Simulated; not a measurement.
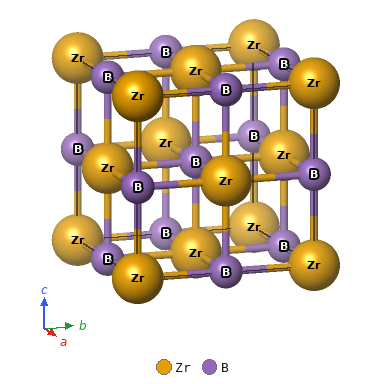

The image is a ball-and-stick drawing of a crystal, viewed slightly off an axis. Lines trace the edges of the conventional unit cell. Cell: a = 4.86 Å, b = 4.86 Å, c = 4.86 Å, α = 90.00°, β = 90.00°, γ = 90.00°.

The initial geometry was a structure as deposited in the Crystallography Open Database. Earlier steps of the study, as a rule a relaxation of our own, may have changed the cell and positions, so they can lie some per cent off the listed ones. A calculation with the program used it as input.

> Explain the picture.

The structure is one of ZrB. It belongs to space group Fm-3m (No. 225) and has a face-centred cubic lattice. Type of structure: rock salt (NaCl type). In the cell are 4 Zr, 4 B, which makes 4 formula units. Zr is linked to six B in an octahedral arrangement at about 2.4 Å. About every B there are six Zr in an octahedral arrangement at about 2.4 Å. Some metal-metal contacts may not be counted. The bonds build a three-dimensional framework.

Setup: DFT PBEsol, scalar-relativistic, plane waves, PAW; E_cut = 420 eV, k-points about 0.16 Å⁻¹ apart, Gaussian smearing of 0.1 eV, no spin polarisation.

> How large a gap does the method give, if there is one?

No gap: in this calculation bands cross the Fermi level.

> What charge does Bader's analysis assign to each element?

Zr +1.50 e; B -1.50 e.

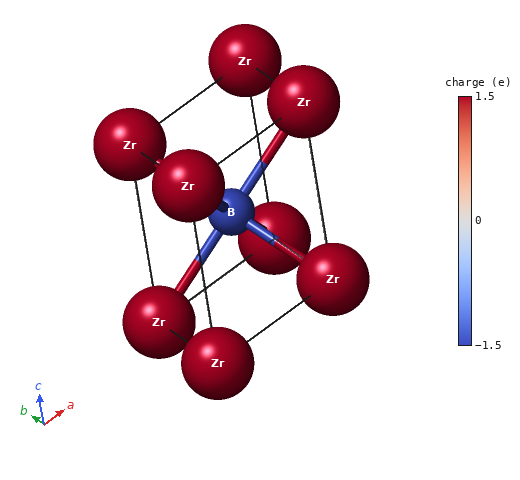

The atoms coloured by those charges. The run's cell of 2 atoms is drawn, so axes and origin can differ from the first picture.

> Can this geometry be taken as optimised?

Yes. All forces vanish to within 0.01 eV/Å. The pressure is 0.0 GPa, close to zero.

Timing: a run of the PBEsol single point behind this (2 atoms in its input) needed 16 s of wall time on one thread of Arm Neoverse V1, with a peak memory of 0.33 GiB. Launch command: `dft run input.yaml --threads 1 --pin off --max-ram 2560MiB --backend cpu --events-out ev --progress --plain --runs-dir out`. The host was shared, and the program was a development build.
